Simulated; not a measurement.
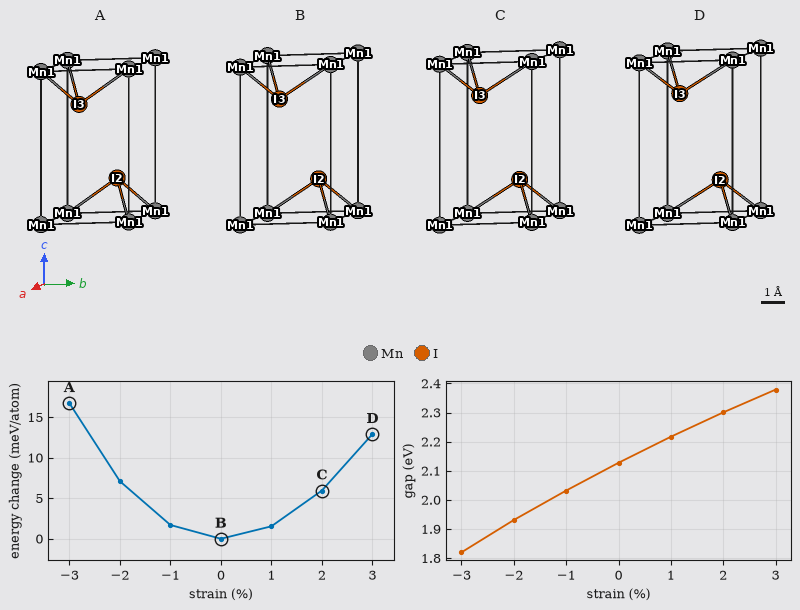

Members of a series of calculations on solid MnI$_{2}$ (set up in P-3m1), marked on the first curve. The picture is a ball-and-stick view of the cell of the calculation, seen slightly off an axis.

All numbers below come from DFT r2SCAN, scalar-relativistic, plane waves, PAW. (plane-wave cutoff 500 eV; k-point mesh 6 × 6 × 4; occupations gaussian; smearing width 0.02 eV; collinear spin)

Q: Which kind of strain is it, and how does the structure respond?

A: Equal strain along all axes, cell held, atoms relaxed. A (strain −3.0 %): energy change 16.7 meV/atom, volume 32.48 Å³ per atom, gap 1.82 eV. B (strain 0.0 %): energy change 0.0 meV/atom, volume 35.59 Å³ per atom, gap 2.13 eV. C (strain 2.0 %): energy change 6.0 meV/atom, volume 37.77 Å³ per atom, gap 2.30 eV. D (strain 3.0 %): energy change 12.9 meV/atom, volume 38.89 Å³ per atom, gap 2.38 eV. The rest compares A with D. The drawn cell changes as follows: a = b 4.034 → 4.283 Å (+6.2 %), c 6.915 → 7.342 Å (+6.2 %); the volume changes by +19.7 %. Among the bonded contacts that change: I–Mn 2.878 → 2.954 Å.

Limits of the set-up: layers or molecules are held without a dispersion correction, so any spacing between them is unreliable.

Wall-clock times with 3 atoms in the input, where recorded: r2SCAN single point, 38 s; r2SCAN relaxation (6 runs), 87 s to 1.9 min each. They ran on one thread of Arm Neoverse V2. This isn't a like-for-like benchmark. The hosts were shared, so the times are rough. The program was a development build.
